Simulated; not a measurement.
## Geometry relaxation of WN$_{2}$ (part 1 of 2)

WN$_{2}$ (P-6m2, 3 atoms in the cell), computed with DFT PBE, scalar-relativistic, plane waves, PAW, PAW set soft_1, no spin polarisation.

The structure derives from a Materials Project entry. Figures and captions count atoms from 1; the log counts them from 0 in places.

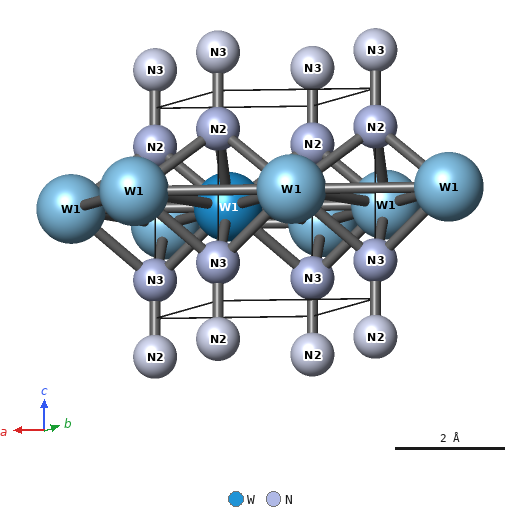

The input geometry (ball-and-stick view of the cell of the calculation, seen at an oblique angle; neighbours outside the cell are drawn fainter; atoms are numbered from 1 in the order of the input). An atom can appear more than once, as a periodic image.

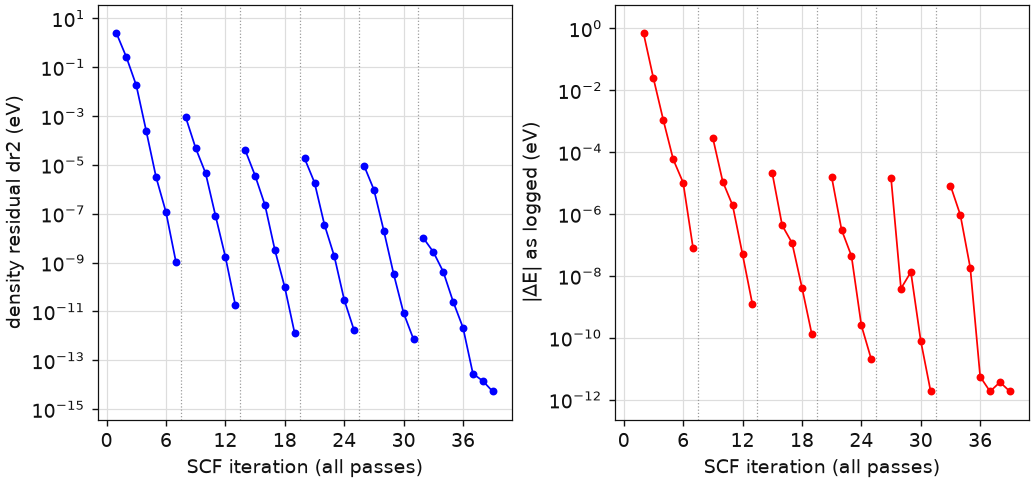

Convergence of the self-consistent field: density residual dr2 and size of the energy change against the SCF iteration. The dotted lines part the SCF passes of the relaxation: geometry steps, rejected trials and re-solves on a re-selected basis. The 6 passes take 6 to 8 iterations each, 39 in all.

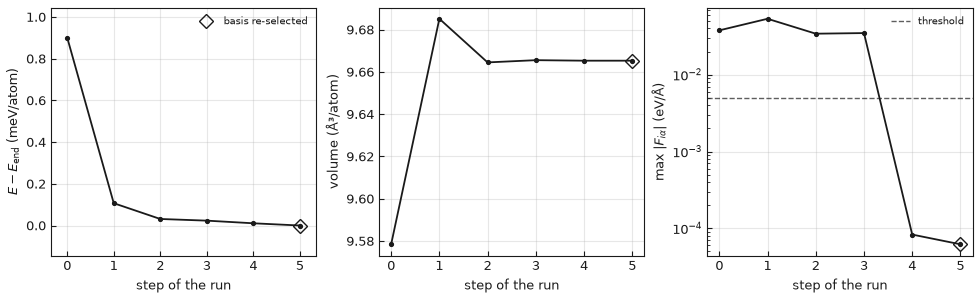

Progress of the relaxation, step by step (the first geometry is step 0 here and step 1 in the log). No atom moves by more than 0.005 Å relative to the cell. The energy falls by 0.9 meV per atom in 4 geometry steps. Largest force component: 0.038 eV/Å at the start, under 0.0001 eV/Å at the end. Pressure: 3.35 GPa at the start and 0.02 GPa at the end. A last SCF at the same geometry on a re-selected plane-wave basis shifts the energy by next to nothing (0.0 meV per atom).

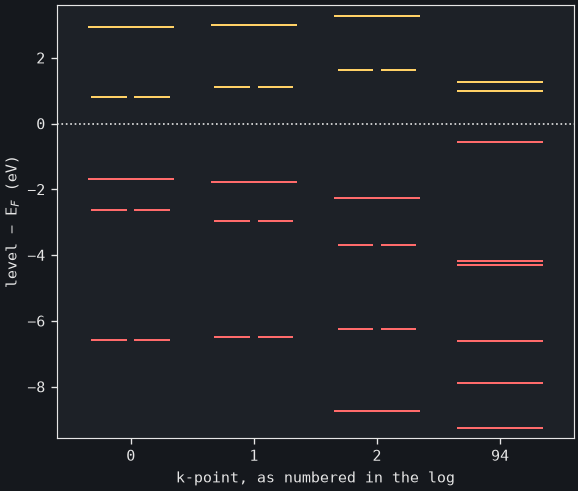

Kohn–Sham levels near the Fermi level (dotted) at the few k-points that the log prints; levels within 0.02 eV of each other stand side by side. Among these points the highest filled and lowest empty levels are 1.35 eV apart; the gap on the full mesh, 1.11 eV, has an edge at a point that isn't printed.

The input that produced these results follows, with the program's output.

Input file
```yaml
crystal:
  lattice:
    - [2.9164117219, 0.0, 0.0]
    - [-1.4582058609, 2.525686639, 0.0]
    - [0.0, 0.0, 3.90110873]
  atoms:
    - { symbol: W, position: [0.66666667, 0.33333333, 0.5] }
    - { symbol: "N", position: [0.0, 0.0, 0.81824904] }
    - { symbol: "N", position: [0.0, 0.0, 0.18175096] }
basis:
  ecutwfc: 520.0
kpoints:
  mp_grid: { grid: [12, 12, 8] }
hamiltonian:
  xc: pbe
  pseudopotentials: { kind: paw, paw: { folder: soft_1 } }
scf:
  occupations: { method: gaussian, width: 0.02 }
output:
  forces: true
  stress: true
  eigenvalues: true
relax:
  adjacent_minimum: "off"
  f_tol: 0.005
  max_steps: 80
  cell: { stress_tol: 0.05 }
```

Command:
```bash
dft run input.yaml --threads 2 --pin off --max-ram 4096MiB --backend cpu --events-out ev --progress --plain --runs-dir out
```

Log
```
Engine: dft, aarch64-unknown-linux-gnu
Pseudopotentials: kind: paw
Pseudopotential: W, paw, valence charge 14, recommended cutoff 420 eV (normal), [file]
Pseudopotential: N, paw, valence charge 5, recommended cutoff 420 eV (normal), [file]
Functional definition: PBE
  parameter kappa = 0.804
  parameter beta = 0.06672455060314922
  exchange = pbe_x(kappa = kappa, mu = beta*pi^2/3)
  correlation = pbe_c(beta = beta)
Crystal: 3 atoms, lattice volume = 28.735 Å³
Basis set: ecut = 520 eV, 759 PW (Γ), exchange–correlation on 48×48×60 points (8 copies of the dense FFT grid, shifted against one another)
Bands: 16, of which v1, the nominal top of the filled ones, is band 12 counted from 1 (11 counted from 0)
Symmetry: 12 space group operations
Space group: P-6m2 (ITA 187), of the structure as read, at distance tolerance 3.1e-5 Å
k-points: 95 of 1152 (time reversal used)
Non-local potential: W, projectors of the file, l = 0: 3, l = 1: 2, l = 2: 2, l = 3: 1
Non-local potential: N, projectors of the file, l = 0: 2, l = 1: 2, l = 2: 1
PAW form: soft (Blöchl's): semilocal exchange-correlation on the pseudo side does not see the compensation charge
PAW one-centre angular grid: W, 590 points (default); XC on 64 Gauss nodes
PAW one-centre angular grid: N, 110 points (default); XC on 64 Gauss nodes
Initial density: superposition of atomic densities (chi_scale 0.1, normalization cell, long waves kept (reshape's long-wave potential 0.00 eV rms))
Initial wavefunctions: pseudopotential atomic-orbital guess
Functional: x = pbe(κ = 0.804, μ = 0.2195149727645171), c = pbe(β = 0.06672455060314922)
SCF iter   1: F=—  HF=-11155.429316 eV  |F-HF|=—  |Δ(HF+E_count)|=         —  Δρ=1.06e-1  dr2=2.43e0  ethr=3.10e-3  ⟨swp⟩=6.0  Hψ=6964  notcnv=0
preconditioner: auto → none  [insulator: Δε(μ)=1.187 eV  Ē_g=12.141 eV  σ=0.020 eV  W_gap=1.00  n_scr=8 (ndim 8)  ℏωp=27.7 eV  f_vac=0.000  D(μ)=0.00/eV (n_scr^D=0)  ε∞_Penn≈6.2]
SCF iter   2: F=—  HF=-11154.745776 eV  |F-HF|=—  |Δ(HF+E_count)|=   6.84e-1  Δρ=3.77e-2  dr2=2.56e-1  ethr=3.10e-3  ⟨swp⟩=2.0  Hψ=3326  notcnv=0
SCF iter   3: F=—  HF=-11154.721876 eV  |F-HF|=—  |Δ(HF+E_count)|=   2.39e-2  Δρ=1.10e-2  dr2=1.79e-2  ethr=1.07e-3  ⟨swp⟩=2.2  Hψ=2076  notcnv=0
SCF iter   4: F=—  HF=-11154.722933 eV  |F-HF|=—  |Δ(HF+E_count)|=   1.06e-3  Δρ=1.42e-3  dr2=2.47e-4  ethr=7.45e-5  ⟨swp⟩=2.5  Hψ=2430  notcnv=0
SCF iter   5: F=—  HF=-11154.722990 eV  |F-HF|=—  |Δ(HF+E_count)|=   5.73e-5  Δρ=1.74e-4  dr2=3.12e-6  ethr=1.03e-6  ⟨swp⟩=2.6  Hψ=2560  notcnv=0
SCF iter   6: F=—  HF=-11154.722980 eV  |F-HF|=—  |Δ(HF+E_count)|=   1.02e-5  Δρ=3.99e-5  dr2=1.15e-7  ethr=1.30e-8  ⟨swp⟩=2.6  Hψ=2661  notcnv=0
SCF iter   7: F=-11154.722980 eV  HF=-11154.722980 eV  |F-HF|=1.08e-9  |Δ(HF+E_count)|=   7.88e-8  Δρ=3.44e-6  dr2=1.08e-9  ethr=4.17e-10  ⟨swp⟩=4.8  Hψ=5780  notcnv=0
SCF 1 converged in 7 iterations: F = -11154.722980 eV  dr2 = 1.08e-9
  greatest PAW one-centre occupation: 0.999 electrons in one spin orbital (limit 2), on the W atom at site 0 (counted from 0), in its partial waves of l = 0
relax step   1: F+E_penalty+E_count = -11154.72298005 eV  Δ(F+E_penalty+E_count) = +0.000e0 eV  max|allowed force component| = 3.771e-2 eV/Å  Δτ_max = 0.0000 Å  P = +3.350 GPa  Ω = 28.735 Å³  (7 SCF iters, dr2 threshold 1.00e-7 eV, accepted)
Crystal: 3 atoms, lattice volume = 29.055 Å³
Basis set: ecut = 520 eV, 783 PW (Γ), exchange–correlation on 48×48×60 points (8 copies of the dense FFT grid, shifted against one another)
Initial density: handed on by an earlier stage of this run
Initial wavefunctions: those handed on with the density
iter 1 solved again at ethr=4.26e-6 eV; its pass at ethr=3.10e-3 eV (dr2=1.02e-3 eV) is discarded
SCF iter   1: F=—  HF=-11154.725653 eV  |F-HF|=—  |Δ(HF+E_count)|=         —  Δρ=1.71e-3  dr2=8.68e-4  ethr=4.26e-6  ⟨swp⟩=2.7  Hψ=10244  notcnv=0
preconditioner: auto → none  [insulator: Δε(μ)=1.116 eV  Ē_g=11.776 eV  σ=0.020 eV  W_gap=1.00  n_scr=8 (ndim 8)  ℏωp=27.6 eV  f_vac=0.002  D(μ)=0.00/eV (n_scr^D=0)  ε∞_Penn≈6.5]
SCF iter   2: F=—  HF=-11154.725372 eV  |F-HF|=—  |Δ(HF+E_count)|=   2.81e-4  Δρ=4.68e-4  dr2=4.82e-5  ethr=3.62e-6  ⟨swp⟩=2.0  Hψ=2207  notcnv=0
SCF iter   3: F=—  HF=-11154.725361 eV  |F-HF|=—  |Δ(HF+E_count)|=   1.10e-5  Δρ=1.63e-4  dr2=4.56e-6  ethr=2.01e-7  ⟨swp⟩=2.3  Hψ=2282  notcnv=0
iter 4 did not close the SCF: its close was put off for the readings that it lacked (scf_convergence_deferred on its scf_iter line)
SCF iter   4: F=-11154.725363 eV  HF=-11154.725363 eV  |F-HF|=2.60e-8  |Δ(HF+E_count)|=   1.87e-6  Δρ=2.27e-5  dr2=8.28e-8  ethr=1.90e-8  ⟨swp⟩=2.8  Hψ=2322  notcnv=0
iter 5 did not close the SCF: its close was put off for the readings that it lacked (scf_convergence_deferred on its scf_iter line)
SCF iter   5: F=-11154.725363 eV  HF=-11154.725363 eV  |F-HF|=5.09e-10  |Δ(HF+E_count)|=   4.89e-8  Δρ=3.40e-6  dr2=1.71e-9  ethr=3.45e-10  ⟨swp⟩=2.5  Hψ=2541  notcnv=0
SCF iter   6: F=-11154.725363 eV  HF=-11154.725363 eV  |F-HF|=2.00e-11  |Δ(HF+E_count)|=   1.18e-9  Δρ=4.58e-7  dr2=1.84e-11  ethr=7.10e-12  ⟨swp⟩=1.2  Hψ=4350  notcnv=0
SCF 2 converged in 6 iterations: F = -11154.725363 eV  dr2 = 1.84e-11
relax step   2: F+E_penalty+E_count = -11154.72536309 eV  Δ(F+E_penalty+E_count) = -2.383e-3 eV  max|allowed force component| = 5.335e-2 eV/Å  Δτ_max = 0.0003 Å  P = -0.579 GPa  Ω = 29.055 Å³  energy of the carried Pulay correction = -3.944e-5 eV  (6 SCF iters, dr2 threshold 3.00e-7 eV, accepted)
Crystal: 3 atoms, lattice volume = 28.994 Å³
iter 1 solved again at ethr=1.14e-7 eV; its pass at ethr=3.10e-3 eV (dr2=2.74e-5 eV) is discarded
SCF iter   1: F=—  HF=-11154.725610 eV  |F-HF|=—  |Δ(HF+E_count)|=         —  Δρ=4.22e-4  dr2=3.99e-5  ethr=1.14e-7  ⟨swp⟩=3.2  Hψ=10643  notcnv=0
preconditioner: auto → none  [insulator: Δε(μ)=1.100 eV  Ē_g=11.788 eV  σ=0.020 eV  W_gap=1.00  n_scr=8 (ndim 8)  ℏωp=27.6 eV  f_vac=0.002  D(μ)=0.00/eV (n_scr^D=0)  ε∞_Penn≈6.5]
SCF iter   2: F=—  HF=-11154.725589 eV  |F-HF|=—  |Δ(HF+E_count)|=   2.07e-5  Δρ=1.88e-4  dr2=3.63e-6  ethr=1.14e-7  ⟨swp⟩=2.0  Hψ=2139  notcnv=0
iter 3 did not close the SCF: its close was put off for the readings that it lacked (scf_convergence_deferred on its scf_iter line)
SCF iter   3: F=-11154.725590 eV  HF=-11154.725590 eV  |F-HF|=8.81e-8  |Δ(HF+E_count)|=   4.25e-7  Δρ=5.23e-5  dr2=2.24e-7  ethr=1.51e-8  ⟨swp⟩=2.1  Hψ=2229  notcnv=0
iter 4 did not close the SCF: its close was put off for the readings that it lacked (scf_convergence_deferred on its scf_iter line)
SCF iter   4: F=-11154.725590 eV  HF=-11154.725590 eV  |F-HF|=3.65e-9  |Δ(HF+E_count)|=   1.15e-7  Δρ=6.41e-6  dr2=3.24e-9  ethr=9.32e-10  ⟨swp⟩=2.5  Hψ=2349  notcnv=0
iter 5 did not close the SCF: its close was put off for the readings that it lacked (scf_convergence_deferred on its scf_iter line)
SCF iter   5: F=-11154.725590 eV  HF=-11154.725590 eV  |F-HF|=1.09e-10  |Δ(HF+E_count)|=   4.16e-9  Δρ=9.29e-7  dr2=9.67e-11  ethr=1.35e-11  ⟨swp⟩=2.3  Hψ=2436  notcnv=0
SCF iter   6: F=-11154.725590 eV  HF=-11154.725590 eV  |F-HF|=0.00e0  |Δ(HF+E_count)|=  1.27e-10  Δρ=1.04e-7  dr2=1.26e-12  ethr=1.00e-12  ⟨swp⟩=1.0  Hψ=4234  notcnv=0
SCF 3 converged in 6 iterations: F = -11154.725590 eV  dr2 = 1.26e-12
relax step   3: F+E_penalty+E_count = -11154.72558978 eV  Δ(F+E_penalty+E_count) = -2.267e-4 eV  max|allowed force component| = 3.413e-2 eV/Å  Δτ_max = 0.0006 Å  P = -0.073 GPa  Ω = 28.994 Å³  energy of the carried Pulay correction = -3.185e-5 eV  (6 SCF iters, dr2 threshold 3.00e-7 eV, accepted)
Crystal: 3 atoms, lattice volume = 28.997 Å³
iter 1 solved again at ethr=6.35e-8 eV; its pass at ethr=3.10e-3 eV (dr2=1.52e-5 eV) is discarded
```
